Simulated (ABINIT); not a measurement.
Run report: MgS, Bethe–Salpeter calculation (part 2 of 2)

The same run, continued: MgS (Fm-3m, 2 atoms in the cell); Kohn-Sham DFT of a periodic cell, PBE, PseudoDojo NC SR PBE v0.4.1 standard, BSE, no spin polarisation (ABINIT 10.8.3); cutoff 1088.46 eV, 5×5×5 k-mesh, fixed occupations. The structure derives from an entry of the Crystallography Open Database.

Geometry of the input (Å; fractional positions):
```
0.0000  2.6016  2.6016
2.6016  0.0000  2.6016
2.6016  2.6016  0.0000
S  0.5000  0.5000  0.5000
Mg 0.0000  0.0000  0.0000
```

## Log, continued
```
 Mean square residual over all n,k,spin=   19.580E-18; max=  13.199E-17
 reduced coordinates (array xred) for    2 atoms
       0.500000000000      0.500000000000      0.500000000000
       0.000000000000      0.000000000000      0.000000000000
 rms dE/dt=  0.0000E+00; max dE/dt=  0.0000E+00; dE/dt below (all hartree)
    1       0.000000000000      0.000000000000      0.000000000000
    2       0.000000000000      0.000000000000      0.000000000000

 cartesian coordinates (angstrom) at end:
    1      2.60164999821774     2.60164999821774     2.60164999821774
    2      0.00000000000000     0.00000000000000     0.00000000000000

 cartesian forces (hartree/bohr) at end:
    1     -0.00000000000000    -0.00000000000000    -0.00000000000000
    2     -0.00000000000000    -0.00000000000000    -0.00000000000000
 frms,max,avg= 0.0000000E+00 0.0000000E+00   0.000E+00  0.000E+00  0.000E+00 h/b

 cartesian forces (eV/Angstrom) at end:
    1     -0.00000000000000    -0.00000000000000    -0.00000000000000
    2     -0.00000000000000    -0.00000000000000    -0.00000000000000
 frms,max,avg= 0.0000000E+00 0.0000000E+00   0.000E+00  0.000E+00  0.000E+00 e/A
 length scales=  1.000000000000  1.000000000000  1.000000000000 bohr
              =  0.529177210544  0.529177210544  0.529177210544 angstroms
 Fermi (or HOMO) energy (hartree) =   0.15747   Average Vxc (hartree)=  -0.36414
 Eigenvalues (hartree) for nkpt=  10  k points:
 kpt#   1, nband=  8, wtk=  0.00800, kpt=  0.0000  0.0000  0.0000 (reduced coord)
  -2.59105   -1.36926   -1.36926   -1.36926   -0.30793    0.15747    0.15747    0.15747
 prteigrs : prtvol=0 or 1, do not print more k-points.

--- !EnergyTerms
iteration_state     : {dtset: 1, }
comment             : Components of total free energy in Hartree
kinetic             :  3.78841604052428E+01
hartree             :  2.22112056955884E+01
xc                  : -1.11750043438469E+01
Ewald energy        : -3.83567382627565E+01
psp_core            :  1.22840557233117E+00
local_psp           : -6.57861200523091E+01
non_local_psp       : -1.65439586714763E+01
total_energy        : -7.05380496572264E+01
total_energy_eV     : -1.91943811426097E+03
band_energy         : -1.34520070458770E+01
...

 Cartesian components of stress tensor (hartree/bohr^3)
  sigma(1 1)= -4.07981527E-05  sigma(3 2)=  0.00000000E+00
  sigma(2 2)= -4.07981527E-05  sigma(3 1)=  0.00000000E+00
  sigma(3 3)= -4.07981527E-05  sigma(2 1)=  0.00000000E+00

-Cartesian components of stress tensor (GPa)         [Pressure=  1.2003E+00 GPa]
- sigma(1 1)= -1.20032309E+00  sigma(3 2)=  0.00000000E+00
- sigma(2 2)= -1.20032309E+00  sigma(3 1)=  0.00000000E+00
- sigma(3 3)= -1.20032309E+00  sigma(2 1)=  0.00000000E+00

================================================================================
== DATASET  2 ==================================================================

--- !DatasetInfo
iteration_state: {dtset: 2, }
dimensions: {natom: 2, nkpt: 125, mband: 16, nsppol: 1, nspinor: 1, nspden: 1, mpw: 2883, }
cutoff_energies: {ecut:  40.0, pawecutdg:  -1.0, }
electrons: {nelect:   1.60000000E+01, charge:   0.00000000E+00, occopt:   1.00000000E+00, tsmear:   1.00000000E-02, }
meta: {optdriver: 0, ionmov: 0, optcell: 0, iscf: -2, paral_kgb: 0, }
...

 mkfilename : getden/=0, take file _DEN from output of DATASET   1.

 Exchange-correlation functional for the present dataset will be:
  GGA: Perdew-Burke-Ernzerhof functional - ixc=11
  J.P.Perdew, K.Burke, M.Ernzerhof, PRL 77, 3865 (1996)

 Real(R)+Recip(G) space primitive vectors, cartesian coordinates (Bohr,Bohr^-1):
 R(1)=  0.0000000  4.9164060  4.9164060  G(1)= -0.1017003  0.1017003  0.1017003
 R(2)=  4.9164060  0.0000000  4.9164060  G(2)=  0.1017003 -0.1017003  0.1017003
 R(3)=  4.9164060  4.9164060  0.0000000  G(3)=  0.1017003  0.1017003 -0.1017003
 Unit cell volume ucvol=  2.3766937E+02 bohr^3
 Angles (23,13,12)=  6.00000000E+01  6.00000000E+01  6.00000000E+01 degrees

 getcut: wavevector=  0.0000  0.0000  0.0000  ngfft=  40  40  40
         ecut(hartree)=     40.000   => boxcut(ratio)=   2.02070
--------------------------------------------------------------------------------

================================================================================
 Non-SCF case, kpt    1 (  0.02200  0.04200  0.06200), residuals and eigenvalues=
  6.79E-13  2.62E-13  1.64E-13  2.59E-13  4.83E-13  1.57E-13  4.44E-13  7.99E-13
  8.20E-13  9.55E-13  7.89E-13  8.52E-13  1.02E-10  3.39E-11  1.64E-07  1.88E-04
 -2.5911E+00 -1.3693E+00 -1.3693E+00 -1.3693E+00 -3.0690E-01  1.4990E-01
  1.5566E-01  1.5682E-01  3.0115E-01  4.4455E-01  4.5193E-01  4.5299E-01
  5.2464E-01  5.3552E-01  6.2760E-01  6.4939E-01
 prteigrs : prtvol=0 or 1, do not print more k-points.

--- !ResultsGS
iteration_state: {dtset: 2, }
comment   : Summary of ground state results
lattice_vectors:
- [  0.0000000,   4.9164060,   4.9164060, ]
- [  4.9164060,   0.0000000,   4.9164060, ]
- [  4.9164060,   4.9164060,   0.0000000, ]
lattice_lengths: [   6.95285,    6.95285,    6.95285, ]
lattice_angles: [ 60.000,  60.000,  60.000, ] # degrees, (23, 13, 12)
lattice_volume:   2.3766937E+02
convergence: {deltae:  0.000E+00, res2:  0.000E+00, residm:  9.968E-13, diffor:  0.000E+00, }
etotal    :  -7.05380497E+01
entropy   :   0.00000000E+00
fermie    :   1.57467180E-01
cartesian_stress_tensor: null
pressure_GPa: null
xred      :
- [  5.0000E-01,   5.0000E-01,   5.0000E-01,  S]
- [  0.0000E+00,   0.0000E+00,   0.0000E+00, Mg]
cartesian_forces: null
force_length_stats: {min: null, max: null, mean: null, }
...

 Integrated electronic density in atomic spheres:
 ------------------------------------------------
 Atom  Sphere_radius  Integrated_density
    1        2.00000          3.96769774
    2        2.00000          8.26206945
================================================================================

 ----iterations are completed or convergence reached----

 Mean square residual over all n,k,spin=   45.435E-14; max=  99.683E-14
 reduced coordinates (array xred) for    2 atoms
       0.500000000000      0.500000000000      0.500000000000
       0.000000000000      0.000000000000      0.000000000000

 cartesian coordinates (angstrom) at end:
    1      2.60164999821774     2.60164999821774     2.60164999821774
    2      0.00000000000000     0.00000000000000     0.00000000000000
 length scales=  1.000000000000  1.000000000000  1.000000000000 bohr
              =  0.529177210544  0.529177210544  0.529177210544 angstroms
 Eigenvalues (hartree) for nkpt= 125  k points:
 kpt#   1, nband= 16, wtk=  0.00800, kpt=  0.0220  0.0420  0.0620 (reduced coord)
  -2.59105   -1.36926   -1.36926   -1.36926   -0.30690    0.14990    0.15566    0.15682
   0.30115    0.44455    0.45193    0.45299    0.52464    0.53552    0.62760    0.64939
 prteigrs : prtvol=0 or 1, do not print more k-points.

================================================================================
== DATASET  3 ==================================================================

--- !DatasetInfo
iteration_state: {dtset: 3, }
dimensions: {natom: 2, nkpt: 125, mband: 10, nsppol: 1, nspinor: 1, nspden: 1, mpw: 1428, }
cutoff_energies: {ecut:  25.0, pawecutdg:  -1.0, }
electrons: {nelect:   1.60000000E+01, charge:   0.00000000E+00, occopt:   1.00000000E+00, tsmear:   1.00000000E-02, }
meta: {optdriver: 99, bs_calctype: 1, bs_algorithm: 2, }
...

 mkfilename : getwfk/=0, take file _WFK from output of DATASET   2.

 mkfilename : getden/=0, take file _DEN from output of DATASET   1.

 Exchange-correlation functional for the present dataset will be:
  GGA: Perdew-Burke-Ernzerhof functional - ixc=11
  J.P.Perdew, K.Burke, M.Ernzerhof, PRL 77, 3865 (1996)

 Exciton: Calculation of dielectric properties by solving the Bethe-Salpeter equation
 in frequency domain and reciprocal space on a transitions basis set.
 Based on a program developed by L. Reining, V. Olevano, F. Sottile,
 S. Albrecht, and G. Onida. Incorporated in ABINIT by M. Giantomassi.

 Real(R)+Recip(G) space primitive vectors, cartesian coordinates (Bohr,Bohr^-1):
 R(1)=  0.0000000  4.9164060  4.9164060  G(1)= -0.1017003  0.1017003  0.1017003
 R(2)=  4.9164060  0.0000000  4.9164060  G(2)=  0.1017003 -0.1017003  0.1017003
 R(3)=  4.9164060  4.9164060  0.0000000  G(3)=  0.1017003  0.1017003 -0.1017003
 Unit cell volume ucvol=  2.3766937E+02 bohr^3
 Angles (23,13,12)=  6.00000000E+01  6.00000000E+01  6.00000000E+01 degrees

--- Pseudopotential description ------------------------------------------------
- pspini: atom type   1  psp file is ./S.upf
  16.00000   6.00000  171031                  znucl, zion, pspdat
12 -101130 2 -1 1146                          pspcod,pspxc,lmax,lloc,mmax
     nproj     2     2     2

- pspini: atom type   2  psp file is ./Mg.upf
  12.00000  10.00000  171031                  znucl, zion, pspdat
12 -101130 1 -1 1510                          pspcod,pspxc,lmax,lloc,mmax
     nproj     2     2     0

--------------------------------------------------------------------------------

 ==== K-mesh for the wavefunctions ====
 Number of points in the irreducible wedge :   125
 Reduced coordinates and weights :

     1)     2.20000000E-02  4.20000000E-02  6.20000000E-02       0.00800
     2)     2.22000000E-01  4.20000000E-02  6.20000000E-02       0.00800
     3)     4.22000000E-01  4.20000000E-02  6.20000000E-02       0.00800
     4)    -3.78000000E-01  4.20000000E-02  6.20000000E-02       0.00800
   [... 121 further points ...]

 Together with 48 symmetry operations and time-reversal symmetry
 yields   125 points in the full Brillouin Zone.

 ==== Q-mesh for the screening function ====
 Number of points in the irreducible wedge :    10
 Reduced coordinates and weights :

     1)     0.00000000E+00  0.00000000E+00  0.00000000E+00       0.00800
     2)     2.00000000E-01  0.00000000E+00  0.00000000E+00       0.06400
     3)     4.00000000E-01  0.00000000E+00  0.00000000E+00       0.06400
     4)     2.00000000E-01  2.00000000E-01  0.00000000E+00       0.04800
     5)     4.00000000E-01  2.00000000E-01  0.00000000E+00       0.19200
     6)    -4.00000000E-01  2.00000000E-01  0.00000000E+00       0.19200
     7)    -2.00000000E-01  2.00000000E-01  0.00000000E+00       0.09600
     8)     4.00000000E-01  4.00000000E-01  0.00000000E+00       0.04800
     9)    -4.00000000E-01  4.00000000E-01  0.00000000E+00       0.09600
    10)    -4.00000000E-01  4.00000000E-01  2.00000000E-01       0.19200

 Together with 48 symmetry operations and time-reversal symmetry
 yields   125 points in the full Brillouin Zone.

 vcoul_init : cutoff-mode = AUXILIARY_FUNCTION
 q-points for optical limit:   1
     1)      0.000010    0.000020    0.000030
 setmesh: FFT mesh size selected  =    20x   20x   20
          total number of points  =         8000

 ==== Fundamental parameters for the solution of the Bethe-Salpeter equation: ====
 Algorithm: Haydock technique.
 Dimension of the v, W matrices,  npweps  = 27
 Cutoff for the wavefunctions,    npwwfn  = 1411
 Number of k-points in the IBZ,   nkibz   = 125
 Highest empty band included,     nband   = 10
 === Spin UP ===
 Number of resonant transitions          750
 Lowest occupied state                   6
 Highest occupied state                  8
 Lowest unoccupied state                 9
 Highest unoccupied state                10
 Minimum frequency [eV]           Emin    =   0.00
 Maximum frequency [eV]           Emax    =  12.00
 Frequency step [eV]              dE      =   0.05
 Lorentzian broadening [eV]       eta     =   0.30
 RPA L0 with KS energies and KS wavefunctions
 Local fields effects (v term) included
 Excitonic effects (W term) included
 Full W_GG' included
 W is approximated with the model dielectric function
 Resonant-only calculation (Hermitian case)

 Calculating epsilon_Macro(q-->0,w), along the following directions:
 q = (  0.903519  0.000000  0.000000) [r.l.u.]
 q = (  0.000000  0.903519  0.000000) [r.l.u.]
 q = (  0.000000  0.000000  0.903519) [r.l.u.]
 q = (  0.000000  0.782470  0.782470) [r.l.u.]
 q = (  0.782470  0.000000  0.782470) [r.l.u.]
 q = (  0.782470  0.782470  0.000000) [r.l.u.]
 Number of electrons calculated from density =   15.9947; Expected =   16.0000
 average of density, n =  0.067298
 r_s =    1.5251
 omega_plasma =   25.0240 [eV]

 Writing KS-RPA macroscopic dielectric function without local fields to file: runo_DS3_RPA_NLF_MDF
 Writing GW-RPA macroscopic dielectric function without local fields to file: runo_DS3_GW_NLF_MDF
 >>> Haydock algorithm converged twice within haydock_tol=   2.00E-02 after less than 100 iterations.
 >>> Haydock algorithm converged twice within haydock_tol=   2.00E-02 after less than 100 iterations.
 >>> Haydock algorithm converged twice within haydock_tol=   2.00E-02 after less than 100 iterations.
 >>> Haydock algorithm converged twice within haydock_tol=   2.00E-02 after less than 100 iterations.
 >>> Haydock algorithm converged twice within haydock_tol=   2.00E-02 after less than 100 iterations.
 >>> Haydock algorithm converged twice within haydock_tol=   2.00E-02 after less than 100 iterations.
 Writing EXC Macroscopic dielectric function to file: runo_DS3_EXC_MDF

 Macroscopic dielectric function:
 omega [eV] <KS_RPA_nlf>  <GW_RPA_nlf>  <BSE>
   0.0000   5.1740   0.0000   5.1740   0.0000   5.8979   0.0000
   0.0500   5.1743   0.0035   5.1743   0.0035   5.8984   0.0060
   0.1000   5.1752   0.0071   5.1752   0.0071   5.8999   0.0120
   0.1500   5.1766   0.0106   5.1766   0.0106   5.9023   0.0181
   0.2000   5.1787   0.0142   5.1787   0.0142   5.9058   0.0242
   0.2500   5.1813   0.0177   5.1813   0.0177   5.9103   0.0303
   0.3000   5.1845   0.0213   5.1845   0.0213   5.9157   0.0364
   0.3500   5.1883   0.0249   5.1883   0.0249   5.9222   0.0426
   0.4000   5.1927   0.0285   5.1927   0.0285   5.9297   0.0489
   0.4500   5.1977   0.0322   5.1977   0.0322   5.9382   0.0552

== END DATASET(S) ==============================================================
================================================================================

 -outvars: echo values of variables after computation  --------
            acell      1.0000000000E+00  1.0000000000E+00  1.0000000000E+00 Bohr
           etotal1    -7.0538049657E+01
           etotal3     0.0000000000E+00
            fcart1    -0.0000000000E+00 -0.0000000000E+00 -0.0000000000E+00
                      -0.0000000000E+00 -0.0000000000E+00 -0.0000000000E+00
            fcart3     0.0000000000E+00  0.0000000000E+00  0.0000000000E+00
                       0.0000000000E+00  0.0000000000E+00  0.0000000000E+00
            rprim      0.0000000000E+00  4.9164059721E+00  4.9164059721E+00
                       4.9164059721E+00  0.0000000000E+00  4.9164059721E+00
                       4.9164059721E+00  4.9164059721E+00  0.0000000000E+00
           strten1    -4.0798152679E-05 -4.0798152679E-05 -4.0798152679E-05
                       0.0000000000E+00  0.0000000000E+00  0.0000000000E+00
           strten3     0.0000000000E+00  0.0000000000E+00  0.0000000000E+00
                       0.0000000000E+00  0.0000000000E+00  0.0000000000E+00
           xangst      2.6016499982E+00  2.6016499982E+00  2.6016499982E+00
                       0.0000000000E+00  0.0000000000E+00  0.0000000000E+00
             xred      5.0000000000E-01  5.0000000000E-01  5.0000000000E-01
                       0.0000000000E+00  0.0000000000E+00  0.0000000000E+00
 Calculation completed.
```

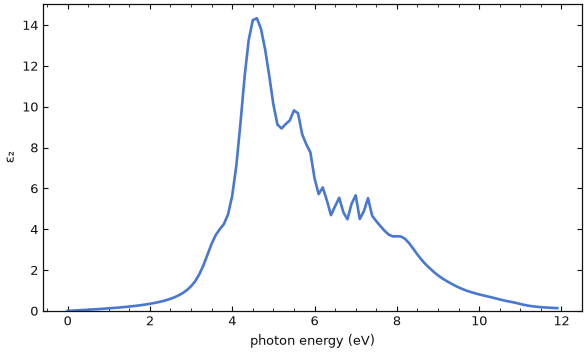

Fig. 1: Imaginary part of the dielectric function (first component that the program prints). The highest peak, 14.3, lies at 4.60 eV.

## Results in brief

- outcome: converged
- space group (tolerance 0.01 Å): Fm-3m (225)
- electrons treated: 16
- free energy: −1919.4381 eV
- Fermi energy: 4.285 eV
- pressure: 1.20 GPa
- largest force (length of the vector): under 0.001 eV/Å
- wall time: 2.4 min
- peak memory: 0.59 GiB

## Notes

Further notes kept with the run: Wrong value for nkref: nkref= 125 nkbz= 6000 nkbzmx =12000; Hacking the rottb tables!. Points of doubt noted for this run: k mesh coarse for spectra.
